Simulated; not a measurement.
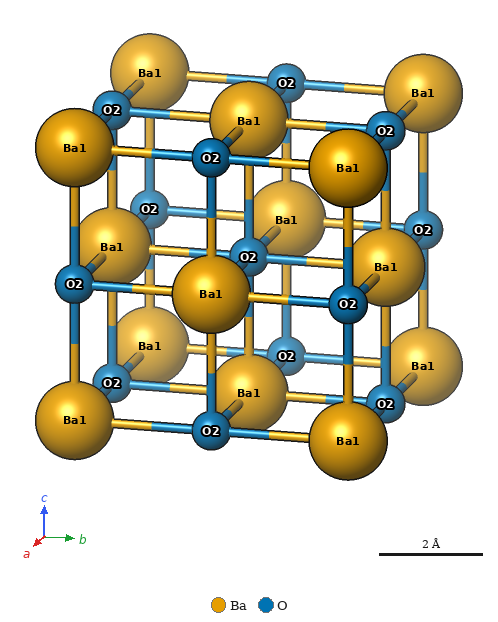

Figure 1. The structure as given in the input (ball-and-stick view of the cell 4 times as large as that of the calculation, set on its symmetry axes, seen slightly off an axis; atoms are numbered from 1 in the order of the input).

## Mending a single-point calculation on BaO

System: BaO (2 atoms in the cell).
Method of run 1: DFT, r2SCAN, plane waves, PAW, no spin polarisation.

The structure derives from an entry of the Crystallography Open Database. The run did not end well. The geometry comes from this level: r2SCAN. Text and figures count atoms from 1; the logs count them from 0 in places.

## Input file, run 1
```yaml
crystal:
  lattice:
    - [0.0, 2.7719428473, 2.7719428473]
    - [2.7719428473, 0.0, 2.7719428473]
    - [2.7719428473, 2.7719428473, 0.0]
  atoms:
    - { symbol: Ba, position: [0.0, 0.0, 0.0] }
    - { symbol: O, position: [0.5, 0.5, 0.5] }
kpoints:
  mp_grid: { grid: [6, 6, 6] }
hamiltonian:
  xc: r2scan
scf:
  occupations: { method: fixed }
  n_extra_bands: 4
  max_iter: 2
output:
  forces: true
  stress: true
  eigenvalues: true
```

Launched with:
```bash
dft run input.yaml --threads 4 --pin off --max-ram 3686MiB --backend cpu --events-out ev --progress --plain --runs-dir out
```

Hardware: 4 threads of an x86-64 CPU, shared host.

## Output, shortened to warnings, some set-up lines, iterations and results (run 1)
```
Error: did not converge after 2 iterations: dr2 = 3.07e-2 (threshold 1.00e-7), under the density mixer `msr1`, which `scf.mixing.algorithm: auto` chose by the deck's other keys (type `scf.mixing.algorithm: msr1` to keep it); at k-index 12, counted from 0 in this SCF's own list of k-points, the highest band that the last eigensolve's fill by count filled, 8.441193 eV, and the lowest that it left …
Basis set: ecut = 500 eV, 1067 PW (Γ), exchange–correlation on 120×120×120 points (64 copies of the dense FFT grid, shifted against one another)
Symmetry: 48 space group operations
k-points: 16 of 216
Initial density: superposition of atomic densities (neutral atoms: chi_scale 0, normalization atom), corrected by the library's trained network
[...]
SCF iter   1: F=—  HF=-6535.876758 eV  |F-HF|=—  |Δ(HF+E_count)|=         —  Δρ=8.94e-3  dr2=5.15e-2  dr2_τ=4.70e-2  ethr=1.77e-3  ⟨swp⟩=7.0  Hψ=2938  notcnv=0
SCF iter   2: F=—  HF=-6535.968255 eV  |F-HF|=—  |Δ(HF+E_count)|=   9.15e-2  Δρ=1.01e-2  dr2=3.07e-2  dr2_τ=5.82e-3  ethr=3.22e-4  ⟨swp⟩=5.2  Hψ=1548  notcnv=0
[...]
```

Question: Diagnose this run and give a change of the input that cures it.

Answer: Some settings of this run were drawn to be unusual or wrong. The run did not converge: “did not converge after 2 iterations: dr2 = 3.07e-2 (threshold 1.00e-7), under the density mixer `msr1`, which `scf.mixing.algorithm: auto` chose by the deck's other keys (type `scf.mixing.algorithm: msr1` to keep it) …” Its last values aren't those of a finished run.

A run of the same system that converges differs from this input as follows (lines with − go, lines with + come):
```diff
-  max_iter: 2
```

## Output, shortened to warnings, some set-up lines, iterations and results (run 2)
```
Basis set: ecut = 500 eV, 1067 PW (Γ), exchange–correlation on 120×120×120 points (64 copies of the dense FFT grid, shifted against one another)
Symmetry: 48 space group operations
k-points: 16 of 216
Initial density: superposition of atomic densities (neutral atoms: chi_scale 0, normalization atom), corrected by the library's trained network
[...]
SCF iter   1: F=—  HF=-6535.876705 eV  |F-HF|=—  |Δ(HF+E_count)|=         —  Δρ=9.75e-3  dr2=6.11e-2  dr2_τ=4.91e-2  ethr=1.77e-3  ⟨swp⟩=4.8  Hψ=1146  notcnv=0  defer=29
SCF iter   2: F=—  HF=-6535.971889 eV  |F-HF|=—  |Δ(HF+E_count)|=   9.52e-2  Δρ=1.21e-2  dr2=4.77e-2  dr2_τ=8.14e-3  ethr=3.82e-4  ⟨swp⟩=2.9  Hψ=503  notcnv=0  defer=25
SCF iter   3: F=—  HF=-6535.962057 eV  |F-HF|=—  |Δ(HF+E_count)|=   9.83e-3  Δρ=2.18e-3  dr2=1.33e-3  dr2_τ=1.43e-4  ethr=2.98e-4  ⟨swp⟩=2.6  Hψ=286  notcnv=0  defer=29
SCF iter   4: F=—  HF=-6535.961911 eV  |F-HF|=—  |Δ(HF+E_count)|=   1.46e-4  Δρ=5.63e-4  dr2=4.83e-5  dr2_τ=9.53e-6  ethr=8.33e-6  ⟨swp⟩=3.1  Hψ=348  notcnv=0  defer=28
SCF iter   5: F=—  HF=-6535.961926 eV  |F-HF|=—  |Δ(HF+E_count)|=   1.47e-5  Δρ=8.23e-5  dr2=1.83e-6  dr2_τ=2.13e-7  ethr=3.02e-7  ⟨swp⟩=2.1  Hψ=254  notcnv=0  defer=28
SCF iter   6: F=—  HF=-6535.961928 eV  |F-HF|=—  |Δ(HF+E_count)|=   1.97e-6  Δρ=1.94e-5  dr2=1.51e-7  dr2_τ=1.03e-8  ethr=1.15e-8  ⟨swp⟩=2.6  Hψ=314  notcnv=0  defer=28
SCF iter   7: F=-6535.961928 eV  HF=-6535.961928 eV  |F-HF|=9.84e-9  |Δ(HF+E_count)|=   7.47e-9  Δρ=5.29e-6  dr2=1.18e-8  dr2_τ=1.11e-9  ethr=6.25e-10  ⟨swp⟩=8.1  Hψ=1436  …
SCF 1 converged in 7 iterations: F = -6535.961928 eV  dr2 = 1.18e-8
SCF converged after 7 iterations
Free energy (F): -6535.961928 eV
Harris-Foulkes:  -6535.961928 eV  (|F-HF|=9.84e-9)
Internal energy: -6535.961928 eV  (E = F + TS)
E sigma→0 (E₀):  -6535.961928 eV
Fermi energy:    8.315297 eV
--- Per-component energies (eV) ---
  E_band       = -24.629186
  E_kinetic    = 346.053617
  E_local      = -563.732758  (includes V_loc(G=0)·N_el)
  E_nonlocal   = 103.161390
  E_hartree    = 201.670253
  E_xc         = -232.505925
  E_vxc        = -256.301867  (∫ρ·V_xc dr)
  E_paw        = -5411.029572  (= ΣΔE_a)
  E_vpaw       = -71.479450  (= ΣTr[D̂ρ^β])
  E_aug_tail   = 0.000995  (compensation charges beyond the density's cutoff)
  E_vtau       = 14.326290  (kinetic-family band-sum trace: ∫τ·v_τ [+ j·A + Jᵃ·Aᵃ] dr)
  E_ewald      = -979.618402
  E_core_change = 0.038475  (= ΣΔE_core)
  E_smearing   = -0.000000  (= −TS)
  E_closure    = 0.000000  (closes the sum)
  Σ components = -6535.961928   (vs F -6535.961928, Δ=0.00e0)
--- Forces (eV/Å), atoms counted from 1 ---
  atom   1  Ba    -0.00000000     0.00000000     0.00000000
  atom   2  O      0.00000000    -0.00000000     0.00000000
  max |Σ_I F_I| component: 3.05e-29 eV/Å
--- Stress (GPa, compression-positive) ---
        0.005124       0.000000      -0.000000
        0.000000       0.005124       0.000000
       -0.000000       0.000000       0.005124
  P = ⅓ Tr σ = 0.0051 GPa (0.051 kbar)
```

## The two runs side by side

| quantity | run 1 | run 2 |
| --- | --- | --- |
| outcome | not converged | converged |
| free energy per atom (eV) | – | −3267.9810 |
| gap on the mesh (eV) | – | 2.38 |
| pressure (GPa) | – | 0.01 |
| volume per atom (Å³) | – | 21.30 |
| largest force (eV/Å) | – | 0.000 |
| SCF iterations | – | 7 |
| irreducible k-points | – | 16 |
| plane waves at Γ | – | 1067 |
| wall time (shared host) | 2.6 s | 5.2 s |
